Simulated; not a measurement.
# Run report: W12S24N (charge −2), geometry relaxation (part 4 of 4)

Continued. System: W12S24N (defect cell, 37 atoms in the cell, total charge −2). Method: DFT PBE+D3(BJ), scalar-relativistic, plane waves, PAW; cutoff 420 eV, 2×2×2 k-mesh, Gaussian smearing of 0.01 eV, collinear spins. The structure derives from a Materials Project entry. The run did not end well. It belongs to a series of runs on one base structure; here: N interstitial, charge -2, atoms relaxed at the host's cell.

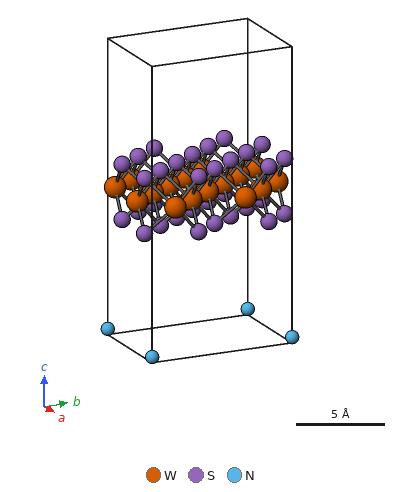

The geometry at step 3 of the log (ball-and-stick view of the cell of the calculation, with the vacuum cut short, seen slightly off an axis).

Output, continued
```
  k-point 7 ↓: bands = ["-72.7793", "-72.7735", "-72.7678", "-72.7612", "-72.7493", "-72.7476", "-72.7466", "-72.7426", "-72.7371", "-72.7335", "-72.7277", "-72.7120", "-37.2194", "-37.2089", "-37.1980", "-37.1911", "-37.1847", "-37.1813", "-37.1722", "-37.1548", "-37.0790", "-37.0738", "-37.0679", "-37.0647", "-37.0514", "-37.0459", "-37.0335", "-37.0327", "-37.0291", "-37.0247", "-37.0171", "-37.0169", "-37.0127", "-37.0043", "-36.9873", "-36.9793", "-36.9778", "-36.9745", "-36.9738", "-36.9709",
      "-36.9613", "-36.9585", "-36.9462", "-36.9395", "-36.9282", "-36.9035", "-36.8957", "-36.8804", "-13.3960", "-13.3746", "-12.7815", "-12.7791", "-12.0130", "-11.9938", "-11.9151", "-11.9015", "-11.8937", "-11.8893", "-11.7833", "-11.7640", "-11.5790", "-11.5661", "-11.4700", "-11.4530", "-11.4474", "-11.4097", "-11.3997", "-11.3826", "-11.3121", "-11.2898", "-11.2418", "-11.2288", "-9.0830", "-5.0556", "-5.0308", "-4.9629", "-4.9474", "-4.9135", "-4.9097", "-4.9059",
      "-4.8909", "-4.6641", "-4.6215", "-4.4411", "-4.4325", "-4.4002", "-4.3892", "-4.2044", "-4.1916", "-3.8165", "-3.7991", "-3.7849", "-3.7687", "-3.4259", "-3.3549", "-3.3502", "-3.3470", "-3.3278", "-3.3235", "-3.2551", "-3.2351", "-3.0940", "-3.0627", "-2.8789", "-2.7953", "-2.5271", "-2.5122", "-2.4832", "-2.4581", "-2.3946", "-2.3746", "-2.3087", "-2.2939", "-2.2525", "-2.2508", "-2.2354", "-2.2251", "-1.9288", "-1.9225", "-1.7228",
      "-1.7146", "-1.5515", "-1.5023", "-1.3582", "-1.3421", "-1.1990", "-1.1869", "-1.0815", "-1.0625", "-0.9607", "-0.9330", "-0.9303", "-0.9223", "-0.9095", "-0.9040", "-0.8942", "-0.8800", "-0.8507", "-0.8378", "-0.8331", "-0.7828", "-0.6845", "-0.6575", "-0.2378", "-0.2218", "0.1477", "0.1633", "0.1707", "0.1796", "0.2020", "0.2032", "0.4451", "0.6058", "0.6824", "0.6967", "0.7289", "0.7487", "1.0869", "1.9591", "3.1877",
      "3.3274", "3.3456", "3.4155", "3.4286", "3.4920", "3.5206", "3.5279", "3.5554", "3.5648", "3.5721", "3.6337", "3.7659", "3.7886", "3.7924", "3.8168", "3.8291", "3.8766", "3.8963", "4.1480", "4.1573", "4.1758", "4.1976", "4.2293", "4.2493", "4.4406", "4.4458", "4.5255", "4.5564", "4.6235", "4.6293", "4.7460", "4.7542", "4.7554", "4.7833", "4.8033", "4.8250", "4.8414", "4.8469"]
End of that report.
Error: SIGTERM received: cancelled by the caller after 11 completed SCF iterations
```

Trajectory as extended XYZ (Å, eV, eV/Å), 3 of the 4 frames kept, from step=1 to step=4
```
37
Lattice="9.4792 -5.4728 0.0000 0.0000 10.9456 0.0000 0.0000 0.0000 16.9395" Properties=species:S:1:pos:R:3:forces:R:3 step=1 energy=-146680.77054
W     0.0029    1.8244    0.0036   -0.5073   0.1824  -0.0618
W     4.7431   -0.9113    0.0041    0.2057   0.1939   0.1312
W     3.1630    1.8250    0.0039   -0.2862  -0.1654  -0.0779
W     1.5837    4.5614    0.0037    0.1757   0.1584   0.0711
W     0.0035    7.2978    0.0045    0.0377   0.0824   0.1526
W     7.9028   -0.9118    0.0033   -0.0363  -0.0013  -0.0903
W     6.3226    1.8254    0.0035    0.1033   0.1912   0.0439
W     4.7430    4.5610    0.0039    0.2859  -0.1324   0.0388
W     3.1628    7.2979    0.0045   -0.0065   0.1054   0.2354
W     1.5832   -0.9111    0.0046    0.2650  -0.2498   0.2550
W     7.9022    4.5612    0.0038    0.0180  -0.2074   0.1405
W     6.3223   -3.6484    0.0037    0.1282  -0.1288  -0.1288
S     1.5336    0.8866   15.3759    0.5658   0.2860  -0.2203
S     6.3227   -1.8239   15.3670    0.0084   0.0035  -0.0540
S     4.7425    0.9130   15.3671   -0.0315   0.0202  -0.0710
S     3.1635    3.6490   15.3668    0.0076  -0.0334  -0.0701
S     1.5834    6.3863   15.3676    0.0209   0.0178  -0.0346
S     0.0213    3.6818   15.3653   -0.1817  -0.3737  -0.0572
S     7.9026    0.9129   15.3672   -0.0083   0.0151  -0.0616
S     6.3434    3.6525   15.3647   -0.2400  -0.0256  -0.0313
S     4.7421    6.3853   15.3670   -0.0012  -0.0134  -0.0733
S     3.2029   -1.8302   15.3784   -0.4737   0.0698  -0.1957
S    -0.0057    9.1067   15.3637    0.1417   0.1640   0.0055
S     7.9123   -4.5712   15.3579   -0.1320   0.1080   0.0703
S     1.5566    0.9342    1.5851    0.2704  -0.2345  -0.0112
S     6.3233   -1.8239    1.5799   -0.0165   0.0001   0.0333
S     4.7434    0.9134    1.5802   -0.0263   0.0493   0.0394
S     3.1631    3.6489    1.5805    0.0167  -0.0206   0.0572
S     1.5831    6.3854    1.5812    0.0020  -0.0024   0.0444
S    -0.0026    3.6480    1.5639    0.0899   0.0454   0.2689
S     7.9025    0.9125    1.5796   -0.0028   0.0055   0.0668
S     6.3401    3.6487    1.5922   -0.1924   0.0009  -0.1009
S     4.7424    6.3852    1.5801   -0.0075   0.0056   0.0636
S     3.1943   -1.8036    1.5997   -0.3268  -0.2181  -0.2016
S     0.0183    9.1267    1.5985   -0.1588  -0.0300  -0.1869
S     7.8771   -4.5733    1.5818    0.2925   0.1316   0.0127
N    -0.0700    0.0688    8.5167    0.0002   0.0003  -0.0024
37
Lattice="9.4792 -5.4728 0.0000 0.0000 10.9456 0.0000 0.0000 0.0000 16.9395" Properties=species:S:1:pos:R:3:forces:R:3 step=3 energy=-146680.86725
W     0.0005    1.8350    0.0048    0.0127   0.0884   0.0031
W     4.7187   -0.9088    0.0063   -0.0487  -0.1256  -0.0169
W     3.1607    1.8206    0.0059    0.0872   0.0189   0.0092
W     1.5832    4.5603    0.0040   -0.1157   0.0242  -0.0017
W     0.0095    7.3064    0.0057    0.0012  -0.1162  -0.0225
W     7.9137   -0.9252    0.0042    0.1183  -0.0806   0.0090
W     6.3272    1.8609    0.0057   -0.0139   0.0499  -0.0116
W     4.7649    4.5534    0.0051    0.0464  -0.0302  -0.0056
W     3.1527    7.2936    0.0062   -0.0065   0.1323  -0.0348
W     1.6019   -0.9180    0.0073    0.0668  -0.0236  -0.0370
W     7.8756    4.5540    0.0058   -0.1383  -0.0460  -0.0232
W     6.3378   -3.6609    0.0050   -0.0030   0.0626   0.0129
S     1.5839    0.9139   15.3654   -0.0841  -0.0362   0.0500
S     6.3141   -1.8251   15.3751   -0.0212   0.0213   0.0164
S     4.7497    0.9238   15.3684    0.0007  -0.0033   0.0166
S     3.1715    3.6470   15.3650   -0.0110  -0.0037   0.0082
S     1.5798    6.3840   15.3607   -0.0245  -0.0155   0.0208
S     0.0068    3.6462   15.3555    0.0329   0.0782   0.0183
S     7.9043    0.9135   15.3727    0.0099  -0.0143   0.0033
S     6.3170    3.6547   15.3376    0.0083  -0.0009   0.0403
S     4.7461    6.3857   15.3653    0.0003  -0.0077   0.0175
S     3.1562   -1.8349   15.3557    0.0759   0.0010   0.0357
S     0.0049    9.1359   15.3681   -0.0052  -0.0190   0.0188
S     7.9074   -4.5683   15.3591    0.0209  -0.0087   0.0281
S     1.5784    0.9082    1.5841   -0.0231   0.0462  -0.0205
S     6.3157   -1.8256    1.5742   -0.0193   0.0268  -0.0064
S     4.7496    0.9252    1.5823    0.0008  -0.0193  -0.0010
S     3.1711    3.6480    1.5840   -0.0162  -0.0048  -0.0024
S     1.5788    6.3824    1.5897   -0.0125  -0.0111  -0.0289
S     0.0099    3.6529    1.5937    0.0000   0.0005  -0.0369
S     7.9044    0.9120    1.5771    0.0054  -0.0095  -0.0045
S     6.3167    3.6554    1.6117    0.0052  -0.0028  -0.0225
S     4.7473    6.3855    1.5846   -0.0039  -0.0133  -0.0111
S     3.1584   -1.8400    1.5940    0.0526   0.0546   0.0086
S    -0.0010    9.1323    1.5825    0.0542   0.0093   0.0021
S     7.9136   -4.5662    1.5909   -0.0527  -0.0219  -0.0293
N    -0.0595    0.0734    8.5113    0.0003   0.0002  -0.0021
37
Lattice="9.4792 -5.4728 0.0000 0.0000 10.9456 0.0000 0.0000 0.0000 16.9395" Properties=species:S:1:pos:R:3:forces:R:3 step=4 energy=-146680.87600
W    -0.0078    1.8533    0.0059    0.0359  -0.0713  -0.0026
W     4.7199   -0.9173    0.0060    0.1062  -0.0062  -0.0060
W     3.1631    1.8174    0.0040    0.0513   0.0850   0.0121
W     1.5731    4.5626    0.0074   -0.0383   0.0594  -0.0227
W     0.0084    7.2938    0.0046    0.0359  -0.0367   0.0033
W     7.9226   -0.9336    0.0056    0.0284   0.0519   0.0017
W     6.3272    1.8652    0.0056   -0.0926  -0.0144   0.0025
W     4.7711    4.5502    0.0053    0.0856  -0.1173  -0.0008
W     3.1494    7.3044    0.0056    0.0330  -0.0059  -0.0064
W     1.6155   -0.9256    0.0041   -0.0446   0.0214   0.0039
W     7.8683    4.5511    0.0059   -0.0717  -0.0742  -0.0035
W     6.3358   -3.6510    0.0044   -0.0827  -0.0008   0.0143
S     1.5677    0.9122   15.3731    0.0815   0.0242   0.0465
S     6.3172   -1.8198   15.3728   -0.0005  -0.0215   0.0288
S     4.7541    0.9188   15.3704   -0.0539   0.0008   0.0174
S     3.1673    3.6497   15.3699   -0.0054  -0.0287   0.0250
S     1.5793    6.3814   15.3603   -0.0029   0.0238   0.0700
S     0.0092    3.6596   15.3479    0.0231  -0.0524   0.0329
S     7.9029    0.9041   15.3733   -0.0063   0.0589   0.0056
S     6.3177    3.6524   15.3342    0.0202   0.0358   0.0168
S     4.7452    6.3891   15.3689   -0.0037  -0.0218   0.0297
S     3.1702   -1.8364   15.3477   -0.0315   0.0331   0.0380
S     0.0041    9.1289   15.3730   -0.0094  -0.0238   0.0567
S     7.9064   -4.5658   15.3626   -0.0245   0.0179   0.0583
S     1.5711    0.9121    1.5758    0.0496   0.0160  -0.0485
S     6.3184   -1.8208    1.5777   -0.0187  -0.0192  -0.0342
S     4.7525    0.9188    1.5803   -0.0432   0.0088  -0.0301
S     3.1684    3.6474    1.5808   -0.0043  -0.0192  -0.0260
S     1.5792    6.3840    1.5902   -0.0077   0.0076  -0.0577
S     0.0084    3.6573    1.6041    0.0232  -0.0291  -0.0262
S     7.9031    0.9047    1.5765   -0.0032   0.0562  -0.0020
S     6.3172    3.6530    1.6161    0.0245   0.0263  -0.0103
S     4.7463    6.3885    1.5812   -0.0119  -0.0106  -0.0354
S     3.1680   -1.8352    1.6017   -0.0141   0.0230  -0.0320
S     0.0067    9.1275    1.5760   -0.0298  -0.0042  -0.0542
S     7.9037   -4.5648    1.5881    0.0019   0.0069  -0.0629
N    -0.0590    0.0737    8.5074    0.0004   0.0001  -0.0018
```

The run was set up as follows.

Input
```yaml
crystal:
  lattice:
    - [9.4791500756, -5.4727898478, 0.0]
    - [0.0, 10.9455796956, 0.0]
    - [0.0, 0.0, 16.9394672175]
  atoms:
    - { symbol: W, position: [0.0003053097, 0.1668351906, 0.0002122901] }
    - { symbol: W, position: [0.5003765374, 0.166935315, 0.0002396195] }
    - { symbol: W, position: [0.3336797921, 0.3335757881, 0.0002293218] }
    - { symbol: W, position: [0.1670706063, 0.5002666119, 0.0002164186] }
    - { symbol: W, position: [0.0003713444, 0.666917616, 0.0002629193] }
    - { symbol: W, position: [0.833702555, 0.3335487288, 0.0001927734] }
    - { symbol: W, position: [0.6670002857, 0.5002684943, 0.0002077666] }
    - { symbol: W, position: [0.5003630435, 0.666875052, 0.0002279224] }
    - { symbol: W, position: [0.3336633676, 0.8335748693, 0.0002634492] }
    - { symbol: W, position: [0.167015892, 0.0002731187, 0.0002695386] }
    - { symbol: W, position: [0.8336445153, 0.8335343147, 0.0002261039] }
    - { symbol: W, position: [0.6669651281, 0.0001625652, 0.000216007] }
    - { symbol: S, position: [0.1617827486, 0.1618915758, 0.9076947044], spin: 0.077 }
    - { symbol: S, position: [0.6670088583, 0.1668679863, 0.9071696444] }
    - { symbol: S, position: [0.500305109, 0.3335616488, 0.9071752441] }
    - { symbol: S, position: [0.3337284353, 0.5002415708, 0.9071616136] }
    - { symbol: S, position: [0.1670380254, 0.6669816499, 0.907207011] }
    - { symbol: S, position: [0.0022517955, 0.3374946349, 0.9070702423], spin: 0.077 }
    - { symbol: S, position: [0.8336848915, 0.5002482149, 0.9071834537] }
    - { symbol: S, position: [0.6691927614, 0.6682956031, 0.9070343768], spin: 0.077 }
    - { symbol: S, position: [0.5002672382, 0.8335002985, 0.9071688312] }
    - { symbol: S, position: [0.337884535, 0.0017315936, 0.9078433393], spin: 0.077 }
    - { symbol: S, position: [-0.0005984543, 0.831700065, 0.906977207], spin: 0.077 }
    - { symbol: S, position: [0.8347072978, -0.0002804392, 0.9066346869], spin: 0.077 }
    - { symbol: S, position: [0.1642179823, 0.1674562649, 0.0935718635], spin: 0.077 }
    - { symbol: S, position: [0.6670791596, 0.1669060239, 0.0932646868] }
    - { symbol: S, position: [0.5004070438, 0.3336497761, 0.0932846301] }
    - { symbol: S, position: [0.3336945616, 0.5002180585, 0.093301464] }
    - { symbol: S, position: [0.1670109493, 0.6668791956, 0.0933430222] }
    - { symbol: S, position: [-0.0002689884, 0.3331475862, 0.0923207746], spin: 0.077 }
    - { symbol: S, position: [0.8336669157, 0.5001961946, 0.0932472745] }
    - { symbol: S, position: [0.6688494958, 0.6677732843, 0.0939960743], spin: 0.077 }
    - { symbol: S, position: [0.5002986579, 0.8335099089, 0.0932803298] }
    - { symbol: S, position: [0.3369802818, 0.0037068349, 0.0944352746], spin: 0.077 }
    - { symbol: S, position: [0.0019355371, 0.8347941407, 0.0943683595], spin: 0.077 }
    - { symbol: S, position: [0.8309933881, -0.0023264403, 0.0933803093], spin: 0.077 }
    - { symbol: "N", position: [-0.0073825394, 0.0025981295, 0.5027730345], spin: 0.077 }
  host:
    lattice:
      - [3.1597166919, 0.0, 0.0]
      - [-1.5798583459, 2.7363949239, 0.0]
      - [0.0, 0.0, 16.9394672175]
    atoms:
      - { symbol: W, position: [0.3333333333, 0.6666666667, 0.0] }
      - { symbol: S, position: [0.6666666667, 0.3333333333, 0.9069626206] }
      - { symbol: S, position: [0.6666666667, 0.3333333333, 0.0930373794] }
total_charge: -2
basis:
  ecutwfc: 420
  xc_grid: 2
kpoints:
  mp_grid: { grid: [2, 2, 2], shift: [0.0, 0.0, 0.0] }
hamiltonian:
  xc: pbe
  dispersion: d3bj
scf:
  occupations: { method: gaussian, width: 0.01 }
output:
  forces: true
  stress: false
  eigenvalues: true
  populations: true
  charged_corrections:
    defect_position: [0.0, 0.0, 0.5]
    epsilon: [[5.6102, 0.0, 0.0], [0.0, 5.6102, 0.0], [0.0, 0.0, 1.4325]]
  write_density: true
  write_potential: true
  elf: true
  volumetric_format: npy
magnetization:
  spin_polarized: true
relax:
  adjacent_minimum: "off"
  f_tol: 0.025
  max_steps: 45
```

Run as:
```bash
dft run input.yaml --threads 4 --pin off --max-ram 10240MiB --backend cpu --events-out ev --progress --plain --runs-dir out
```

What the run reported

- outcome: stopped at the time limit
- hardware: 4 threads of Arm Neoverse V2, 24 GiB of memory available, shared host
- wall time: 23 min (CPU time 1.5 h)
- peak memory: 8.4 GiB

Diagnosis

The run was cut off by its time limit, so the output is incomplete.
